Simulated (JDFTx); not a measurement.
Run report: CO2, geometry relaxation (part 3 of 3)

Continued. System: CO2 (I-42d, 6 atoms in the cell). Method: Kohn-Sham DFT of a periodic cell, PBEsol, PseudoDojo-SR-PBEsol-0.4.1-standard, no spin polarisation (JDFTx 1.7.0 (patched build)); cutoff 1142.88 eV, 7×7×7 k-mesh, fermi-dirac of 0.05 eV. The structure derives from a Materials Project entry.

Geometry of the input (Å; fractional positions):
```
-1.9747  1.9747  3.0141
1.9747  -1.9747  3.0141
1.9747  1.9747  -3.0141
O  0.8750  0.9598  0.5848
O  0.3750  0.2902  0.4152
O  0.0402  0.6250  0.9152
O  0.7098  0.1250  0.0848
C  0.0000  0.0000  0.0000
C  0.7500  0.2500  0.5000
```

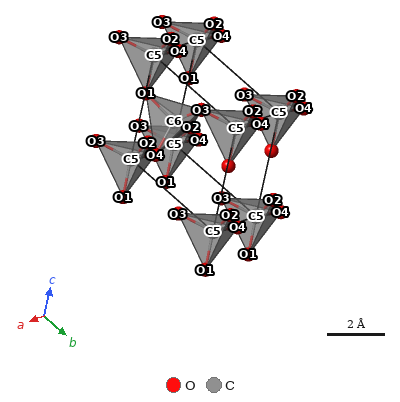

Figure 1. The geometry at step 5 of the log (polyhedral view of the cell of the calculation, seen slightly off an axis; polyhedra are completed across the faces of the cell; atoms are numbered from 1 in the order of the input).

### The program's output, continued
```
# Ionic positions in lattice coordinates:
ion O   0.875000000000000   0.957380248291537   0.582380248291537 1
ion O   0.375000000000000   0.292619751708463   0.417619751708463 1
ion O   0.042619751708463   0.625000000000000   0.917619751708463 1
ion O   0.707380248291537   0.125000000000000   0.082380248291537 1
ion C   0.000000000000000   0.000000000000000  -0.000000000000000 1
ion C   0.750000000000000   0.250000000000000   0.500000000000000 1

# Forces in Cartesian coordinates:
force O   0.000268477550157   0.000000000000000   0.000000000000000 1
force O  -0.000268477550156   0.000000000000000   0.000000000000000 1
force O   0.000000000000000  -0.000268477550156  -0.000000000000000 1
force O   0.000000000000001   0.000268477550157   0.000000000000000 1
force C   0.000000000000000   0.000000000000000   0.000000000000000 1
force C   0.000000000000000   0.000000000000000   0.000000000000000 1

# Energy components:
   Eewald =      -55.7375463868252012
       EH =       20.7382005435407599
     Eloc =      -63.7023051692833846
      Enl =      -11.0330614104799754
      Exc =      -20.7633942520681778
 Exc_core =        2.5738687530415754
       KE =       52.6529226348775907
-------------------------------------
     Etot =      -75.2713152871967850
       TS =        0.0000000000000157
-------------------------------------
        F =      -75.2713152871967992

LatticeMinimize: Iter:   7  F: -75.271315287196799  |grad|_K:  8.406e-04  alpha:  1.000e+00  linmin: -6.690e-01

#--- Lowdin population analysis ---
# oxidation-state O -0.296 -0.296 -0.296 -0.296
# oxidation-state C +0.759 +0.759

-------- Electronic minimization -----------
Will mix electronic density at each iteration.
	FillingsUpdate:  mu: +0.245568785  nElectrons: 32.000000
	FillingsUpdate:  mu: +0.245060945  nElectrons: 32.000000
SCF: Cycle:  0   F: -75.271317810334835   dF: -1.512e-06   |Residual|: 4.357e-04   |deigs|: 4.994e-07
	FillingsUpdate:  mu: +0.245039521  nElectrons: 32.000000
SCF: Cycle:  1   F: -75.271318019915540   dF: -2.096e-07   |Residual|: 1.531e-04   |deigs|: 2.357e-05
	FillingsUpdate:  mu: +0.245041204  nElectrons: 32.000000
[... 3 further cycles ...]
SCF: Cycle:  5   F: -75.271318045410609   dF: -6.066e-10   |Residual|: 2.610e-06   |deigs|: 6.217e-07
	FillingsUpdate:  mu: +0.245045139  nElectrons: 32.000000
SCF: Cycle:  6   F: -75.271318045702969   dF: -2.924e-10   |Residual|: 4.292e-06   |deigs|: 3.505e-07
SCF: Converged (|Delta E|<1.000000e-09 for 2 iters).

Setting wave functions to eigenvectors of Hamiltonian
# Lattice vectors:
R =
[     -3.70134      3.70134      3.70134  ]
[      3.70134     -3.70134      3.70134  ]
[       5.6035       5.6035      -5.6035  ]
unit cell volume = 307.071

# Strain tensor in Cartesian coordinates:
[   -0.0081328            0            0  ]
[            0   -0.0081328            0  ]
[            0            0    -0.016195  ]

# Stress tensor in Cartesian coordinates [Eh/a0^3]:
[   1.8617e-06            0            0  ]
[            0   1.8617e-06            0  ]
[            0            0 -4.56234e-06  ]

# Ionic positions in lattice coordinates:
ion O   0.875000000000000   0.957499241549278   0.582499241549278 1
ion O   0.375000000000000   0.292500758450723   0.417500758450723 1
ion O   0.042500758450723   0.625000000000000   0.917500758450722 1
ion O   0.707499241549278   0.125000000000000   0.082499241549277 1
ion C   0.000000000000000   0.000000000000000  -0.000000000000000 1
ion C   0.750000000000000   0.250000000000000   0.500000000000000 1

# Forces in Cartesian coordinates:
force O   0.000320414359420  -0.000000000000000   0.000000000000000 1
force O  -0.000320414359421  -0.000000000000001  -0.000000000000000 1
force O  -0.000000000000000  -0.000320414359421  -0.000000000000000 1
force O  -0.000000000000000   0.000320414359420  -0.000000000000000 1
force C   0.000000000000000   0.000000000000000   0.000000000000000 1
force C   0.000000000000000   0.000000000000000   0.000000000000000 1

# Energy components:
   Eewald =      -55.7043179917303348
       EH =       20.7569124314305000
     Eloc =      -63.7513627427168288
      Enl =      -11.0315212778406995
      Exc =      -20.7618184620025481
 Exc_core =        2.5738687531567916
       KE =       52.6469212440001684
-------------------------------------
     Etot =      -75.2713180457029551
       TS =        0.0000000000000156
-------------------------------------
        F =      -75.2713180457029694

LatticeMinimize: Iter:   8  F: -75.271318045702969  |grad|_K:  6.833e-04  alpha:  1.000e+00  linmin: -4.978e-01

#--- Lowdin population analysis ---
# oxidation-state O -0.296 -0.296 -0.296 -0.296
# oxidation-state C +0.759 +0.759

-------- Electronic minimization -----------
Will mix electronic density at each iteration.
	FillingsUpdate:  mu: +0.245045139  nElectrons: 32.000000
	FillingsUpdate:  mu: +0.244391400  nElectrons: 32.000000
SCF: Cycle:  0   F: -75.271318473074516   dF: -4.268e-06   |Residual|: 6.570e-04   |deigs|: 9.701e-07
	FillingsUpdate:  mu: +0.244362252  nElectrons: 32.000000
SCF: Cycle:  1   F: -75.271318941444591   dF: -4.684e-07   |Residual|: 2.406e-04   |deigs|: 3.112e-05
	FillingsUpdate:  mu: +0.244363294  nElectrons: 32.000000
[... 4 further cycles ...]
SCF: Cycle:  6   F: -75.271319001385748   dF: -6.240e-10   |Residual|: 7.012e-06   |deigs|: 3.507e-07
	FillingsUpdate:  mu: +0.244369108  nElectrons: 32.000000
SCF: Cycle:  7   F: -75.271319001655158   dF: -2.694e-10   |Residual|: 7.730e-06   |deigs|: 3.676e-07
SCF: Converged (|Delta E|<1.000000e-09 for 2 iters).

Setting wave functions to eigenvectors of Hamiltonian
# Lattice vectors:
R =
[     -3.70244      3.70244      3.70244  ]
[      3.70244     -3.70244      3.70244  ]
[      5.60779      5.60779     -5.60779  ]
unit cell volume = 307.488

# Strain tensor in Cartesian coordinates:
[  -0.00783943            0            0  ]
[            0  -0.00783943            0  ]
[            0            0   -0.0154415  ]

# Stress tensor in Cartesian coordinates [Eh/a0^3]:
[  6.84777e-06            0            0  ]
[            0  6.84777e-06            0  ]
[            0            0  5.33869e-06  ]

# Ionic positions in lattice coordinates:
ion O   0.875000000000000   0.957717119264884   0.582717119264884 1
ion O   0.375000000000000   0.292282880735116   0.417282880735116 1
ion O   0.042282880735116   0.625000000000000   0.917282880735116 1
ion O   0.707717119264884   0.125000000000000   0.082717119264884 1
ion C   0.000000000000000   0.000000000000000  -0.000000000000000 1
ion C   0.750000000000000   0.250000000000000   0.500000000000000 1

# Forces in Cartesian coordinates:
force O   0.000250939282197   0.000000000000000   0.000000000000000 1
force O  -0.000250939282196  -0.000000000000000   0.000000000000000 1
force O  -0.000000000000001  -0.000250939282197  -0.000000000000000 1
force O   0.000000000000000   0.000250939282197  -0.000000000000000 1
force C   0.000000000000000   0.000000000000000   0.000000000000000 1
force C   0.000000000000000   0.000000000000000   0.000000000000000 1

# Energy components:
   Eewald =      -55.6552905604335706
       EH =       20.7866421664272885
     Eloc =      -63.8274763949284960
      Enl =      -11.0307548555230213
      Exc =      -20.7603836848477918
 Exc_core =        2.5738687647575680
       KE =       52.6420755628928845
-------------------------------------
     Etot =      -75.2713190016551437
       TS =        0.0000000000000157
-------------------------------------
        F =      -75.2713190016551579

LatticeMinimize: Iter:   9  F: -75.271319001655158  |grad|_K:  7.074e-04  alpha:  1.000e+00  linmin:  7.696e-02

#--- Lowdin population analysis ---
# oxidation-state O -0.296 -0.296 -0.296 -0.296
# oxidation-state C +0.759 +0.759

-------- Electronic minimization -----------
Will mix electronic density at each iteration.
	FillingsUpdate:  mu: +0.244369108  nElectrons: 32.000000
	FillingsUpdate:  mu: +0.244602876  nElectrons: 32.000000
SCF: Cycle:  0   F: -75.271318836609410   dF: -4.056e-06   |Residual|: 4.676e-04   |deigs|: 9.646e-07
	FillingsUpdate:  mu: +0.244592804  nElectrons: 32.000000
SCF: Cycle:  1   F: -75.271319025796473   dF: -1.892e-07   |Residual|: 2.234e-04   |deigs|: 9.582e-06
	FillingsUpdate:  mu: +0.244583426  nElectrons: 32.000000
[... 4 further cycles ...]
SCF: Cycle:  6   F: -75.271319066564658   dF: -4.766e-10   |Residual|: 2.551e-06   |deigs|: 3.135e-07
	FillingsUpdate:  mu: +0.244582799  nElectrons: 32.000000
SCF: Cycle:  7   F: -75.271319066782738   dF: -2.181e-10   |Residual|: 3.391e-06   |deigs|: 2.681e-07
SCF: Converged (|Delta E|<1.000000e-09 for 2 iters).

Setting wave functions to eigenvectors of Hamiltonian
# Lattice vectors:
R =
[     -3.70173      3.70173      3.70173  ]
[      3.70173     -3.70173      3.70173  ]
[      5.60765      5.60765     -5.60765  ]
unit cell volume = 307.361

# Strain tensor in Cartesian coordinates:
[  -0.00803055            0            0  ]
[            0  -0.00803055            0  ]
[            0            0   -0.0154675  ]

# Stress tensor in Cartesian coordinates [Eh/a0^3]:
[ -4.58726e-06            0            0  ]
[            0 -4.58726e-06            0  ]
[            0            0 -1.48889e-06  ]

# Ionic positions in lattice coordinates:
ion O   0.875000000000000   0.957935864578132   0.582935864578132 1
ion O   0.375000000000000   0.292064135421868   0.417064135421868 1
ion O   0.042064135421868   0.625000000000000   0.917064135421868 1
ion O   0.707935864578132   0.125000000000000   0.082935864578132 1
ion C   0.000000000000000   0.000000000000000  -0.000000000000000 1
ion C   0.750000000000000   0.250000000000000   0.500000000000000 1

# Forces in Cartesian coordinates:
force O  -0.000282770230846   0.000000000000000   0.000000000000000 1
force O   0.000282770230846   0.000000000000000   0.000000000000000 1
force O   0.000000000000001   0.000282770230847   0.000000000000000 1
force O   0.000000000000000  -0.000282770230846   0.000000000000000 1
force C  -0.000000000000000  -0.000000000000000  -0.000000000000000 1
force C  -0.000000000000000  -0.000000000000000  -0.000000000000000 1

# Energy components:
   Eewald =      -55.6394166946946527
       EH =       20.8036474203135064
     Eloc =      -63.8651452435921172
      Enl =      -11.0357354851741380
      Exc =      -20.7630384710754683
 Exc_core =        2.5738687792758066
       KE =       52.6545006281643495
-------------------------------------
     Etot =      -75.2713190667827234
       TS =        0.0000000000000156
-------------------------------------
        F =      -75.2713190667827377

LatticeMinimize: Iter:  10  F: -75.271319066782738  |grad|_K:  6.402e-04  alpha:  1.000e+00  linmin:  3.460e-01
LatticeMinimize: Converged (|Delta F|<1.000000e-06 for 2 iters).

#--- Lowdin population analysis ---
# oxidation-state O -0.296 -0.296 -0.296 -0.296
# oxidation-state C +0.759 +0.759

Dumping 'run.eigStats' ...
	eMin: -0.691998 at state 0 ( [ +0.000000 +0.000000 +0.000000 ] spin 0 )
	HOMO: +0.195642 at state 39 ( [ +0.428571 -0.428571 +0.428571 ] spin 0 )
	mu  : +0.244583
	LUMO: +0.477602 at state 0 ( [ +0.000000 +0.000000 +0.000000 ] spin 0 )
	eMax: +0.739845 at state 7 ( [ +0.000000 +0.142857 +0.428571 ] spin 0 )
	HOMO-LUMO gap: +0.281959
	Optical gap  : +0.297320 at state 0 ( [ +0.000000 +0.000000 +0.000000 ] spin 0 )
Done!
```

### Trajectory as extended XYZ (Å, eV, eV/Å), 11 frames, from step=0 to step=10
```
6
Lattice="-1.9747 1.9747 3.0141 1.9747 -1.9747 3.0141 1.9747 1.9747 -3.0141" Properties=species:S:1:pos:R:3:forces:R:3 step=0 energy=-2048.20785
O     1.3223    0.9874    3.7676    0.2199   0.0000   0.0000
O     0.6525    0.9874    0.7535   -0.2199   0.0000   0.0000
O     2.9621    0.6525   -0.7535    0.0000  -0.2199   0.0000
O    -0.9874    1.3223    2.2605    0.0000   0.2199   0.0000
C     0.0000    0.0000    0.0000    0.0000   0.0000   0.0000
C     0.0000    1.9747    1.5070    0.0000   0.0000   0.0000
6
Lattice="-1.9719 1.9719 3.0087 1.9719 -1.9719 3.0087 1.9719 1.9719 -3.0087" Properties=species:S:1:pos:R:3:forces:R:3 step=1 energy=-2048.21753
O     1.3226    0.9859    3.7608    0.1067   0.0000   0.0000
O     0.6493    0.9859    0.7522   -0.1067   0.0000   0.0000
O     2.9578    0.6493   -0.7522    0.0000  -0.1067   0.0000
O    -0.9859    1.3226    2.2565    0.0000   0.1067   0.0000
C     0.0000    0.0000    0.0000    0.0000   0.0000   0.0000
C     0.0000    1.9719    1.5043    0.0000   0.0000   0.0000
6
Lattice="-1.9664 1.9664 2.9964 1.9664 -1.9664 2.9964 1.9664 1.9664 -2.9964" Properties=species:S:1:pos:R:3:forces:R:3 step=2 energy=-2048.22845
O     1.3211    0.9832    3.7455   -0.0712   0.0000   0.0000
O     0.6453    0.9832    0.7491    0.0712   0.0000   0.0000
O     2.9496    0.6453   -0.7491    0.0000   0.0712   0.0000
O    -0.9832    1.3211    2.2473    0.0000  -0.0712   0.0000
C     0.0000    0.0000    0.0000    0.0000   0.0000   0.0000
C     0.0000    1.9664    1.4982    0.0000   0.0000   0.0000
6
Lattice="-1.9633 1.9633 2.9872 1.9633 -1.9633 2.9872 1.9633 1.9633 -2.9872" Properties=species:S:1:pos:R:3:forces:R:3 step=3 energy=-2048.23220
O     1.3177    0.9816    3.7340   -0.1235   0.0000   0.0000
O     0.6456    0.9816    0.7468    0.1235   0.0000   0.0000
O     2.9449    0.6456   -0.7468    0.0000   0.1235   0.0000
O    -0.9816    1.3177    2.2404    0.0000  -0.1235   0.0000
C     0.0000    0.0000    0.0000    0.0000   0.0000   0.0000
C     0.0000    1.9633    1.4936    0.0000   0.0000   0.0000
6
Lattice="-1.9588 1.9588 2.9725 1.9588 -1.9588 2.9725 1.9588 1.9588 -2.9725" Properties=species:S:1:pos:R:3:forces:R:3 step=4 energy=-2048.23475
O     1.3109    0.9794    3.7156   -0.1569   0.0000   0.0000
O     0.6479    0.9794    0.7431    0.1569   0.0000   0.0000
O     2.9382    0.6479   -0.7431    0.0000   0.1569   0.0000
O    -0.9794    1.3109    2.2294    0.0000  -0.1569   0.0000
C     0.0000    0.0000    0.0000    0.0000   0.0000   0.0000
C     0.0000    1.9588    1.4862    0.0000   0.0000   0.0000
6
Lattice="-1.9569 1.9569 2.9647 1.9569 -1.9569 2.9647 1.9569 1.9569 -2.9647" Properties=species:S:1:pos:R:3:forces:R:3 step=5 energy=-2048.23535
O     1.3061    0.9785    3.7058   -0.1322   0.0000   0.0000
O     0.6508    0.9785    0.7412    0.1322   0.0000   0.0000
O     2.9354    0.6508   -0.7412    0.0000   0.1322   0.0000
O    -0.9785    1.3061    2.2235    0.0000  -0.1322   0.0000
C     0.0000    0.0000    0.0000    0.0000   0.0000   0.0000
C     0.0000    1.9569    1.4823    0.0000   0.0000   0.0000
6
Lattice="-1.9576 1.9576 2.9622 1.9576 -1.9576 2.9622 1.9576 1.9576 -2.9622" Properties=species:S:1:pos:R:3:forces:R:3 step=6 energy=-2048.23672
O     1.3015    0.9788    3.7027   -0.0038   0.0000   0.0000
O     0.6561    0.9788    0.7405    0.0038   0.0000   0.0000
O     2.9364    0.6561   -0.7405    0.0000   0.0038   0.0000
O    -0.9788    1.3015    2.2216    0.0000  -0.0038   0.0000
C     0.0000    0.0000    0.0000    0.0000   0.0000   0.0000
C     0.0000    1.9576    1.4811    0.0000   0.0000   0.0000
6
Lattice="-1.9582 1.9582 2.9636 1.9582 -1.9582 2.9636 1.9582 1.9582 -2.9636" Properties=species:S:1:pos:R:3:forces:R:3 step=7 energy=-2048.23683
O     1.3017    0.9791    3.7044    0.0138   0.0000   0.0000
O     0.6565    0.9791    0.7409   -0.0138   0.0000   0.0000
O     2.9372    0.6565   -0.7409    0.0000  -0.0138   0.0000
O    -0.9791    1.3017    2.2227    0.0000   0.0138   0.0000
C     0.0000    0.0000    0.0000    0.0000   0.0000   0.0000
C     0.0000    1.9582    1.4818    0.0000   0.0000   0.0000
6
Lattice="-1.9587 1.9587 2.9652 1.9587 -1.9587 2.9652 1.9587 1.9587 -2.9652" Properties=species:S:1:pos:R:3:forces:R:3 step=8 energy=-2048.23691
O     1.3025    0.9793    3.7066    0.0165   0.0000   0.0000
O     0.6562    0.9793    0.7413   -0.0165   0.0000   0.0000
O     2.9380    0.6562   -0.7413    0.0000  -0.0165   0.0000
O    -0.9793    1.3025    2.2239    0.0000   0.0165   0.0000
C     0.0000    0.0000    0.0000    0.0000   0.0000   0.0000
C     0.0000    1.9587    1.4826    0.0000   0.0000   0.0000
6
Lattice="-1.9592 1.9592 2.9675 1.9592 -1.9592 2.9675 1.9592 1.9592 -2.9675" Properties=species:S:1:pos:R:3:forces:R:3 step=9 energy=-2048.23693
O     1.3037    0.9796    3.7094    0.0129   0.0000   0.0000
O     0.6555    0.9796    0.7419   -0.0129   0.0000   0.0000
O     2.9389    0.6555   -0.7419    0.0000  -0.0129   0.0000
O    -0.9796    1.3037    2.2256    0.0000   0.0129   0.0000
C     0.0000    0.0000    0.0000    0.0000   0.0000   0.0000
C     0.0000    1.9592    1.4838    0.0000   0.0000   0.0000
6
Lattice="-1.9589 1.9589 2.9674 1.9589 -1.9589 2.9674 1.9589 1.9589 -2.9674" Properties=species:S:1:pos:R:3:forces:R:3 step=10 energy=-2048.23694
O     1.3044    0.9794    3.7093   -0.0145   0.0000   0.0000
O     0.6545    0.9794    0.7419    0.0145   0.0000   0.0000
O     2.9383    0.6545   -0.7419    0.0000   0.0145   0.0000
O    -0.9794    1.3044    2.2256    0.0000  -0.0145   0.0000
C     0.0000    0.0000    0.0000    0.0000   0.0000   0.0000
C     0.0000    1.9589    1.4837    0.0000   0.0000   0.0000
```

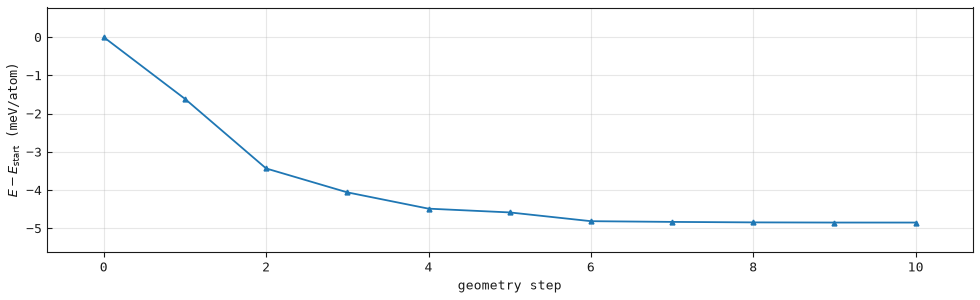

Figure 2. Progress of the relaxation, step by step (steps are counted from 0).

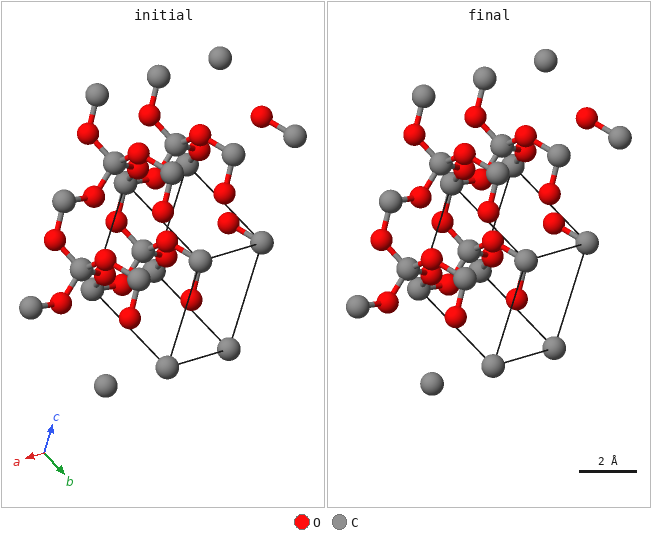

Figure 3. Before (left) and after (right) the relaxation, at one scale (ball-and-stick view of the cell of the calculation, repeated 2 × 1 × 2, seen at an oblique angle). Over 10 geometry steps the energy falls by 4.8 meV per atom. Largest force component: 0.22 eV/Å at the start, 0.015 eV/Å at the end. The largest moves relative to the cell, 0.007 Å, are those of O1, O2, O3 and O4. C stays in place. Cell: a = b = c 4.109 → 4.060 Å (−1.2 %), α 122.6° → 122.3°, β 122.6° → 122.3°, γ 85.6° → 86.1°. Volume −3.1 %. Distances before and after: O1–C5 1.403 → 1.392 Å. The space group stays I-42d (No. 122). (Atoms are counted from 1 in the order of the input.)

The command was `jdftx -c 2 -i CO2.in -o CO2.out`.
